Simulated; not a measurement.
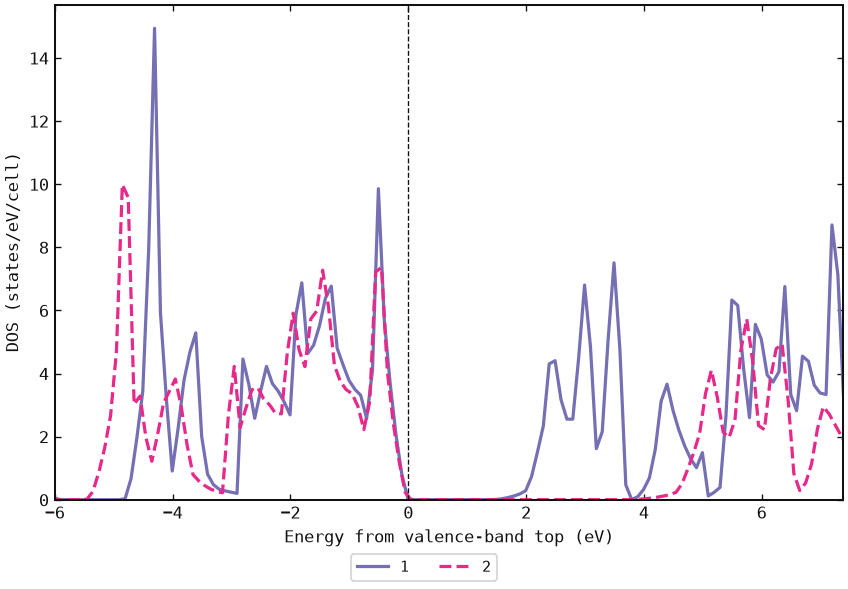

Total densities of states of HgSe, space group P3_221, 6 atoms in the cell, HgSe type, by two methods on the same cell. Each is counted from its own valence-band top.

**Which curve is which? The methods: PBE0 form with exact-exchange fraction 0.1, r2SCAN50.**

1 is PBE0 form with exact-exchange fraction 0.1; 2 is r2SCAN50. PBE0 form with exact-exchange fraction 0.1 gives a gap of 1.39 eV and r2SCAN50 gives a gap of 3.69 eV.

Settings. PBE0 form with exact-exchange fraction 0.1: DFT PBE0 form with exact-exchange fraction 0.1, scalar-relativistic, plane waves, PAW, no spin polarisation, 4×4×2 k mesh, 420 eV cutoff, Gaussian smearing of 0.05 eV. r2SCAN50: DFT r2SCAN50, scalar-relativistic, plane waves, PAW, no spin polarisation, 4×4×2 k mesh, 500 eV cutoff.

Spin-orbit coupling is left out, which matters for Hg.

Cost: of two timed runs behind this (inputs of 6 atoms), the shorter took 43 s of wall time and the longer 90 s, on 4 threads of Arm Neoverse V1. For example: r2SCAN50 single point, 90 s. The hosts were shared, and the program was a development build.
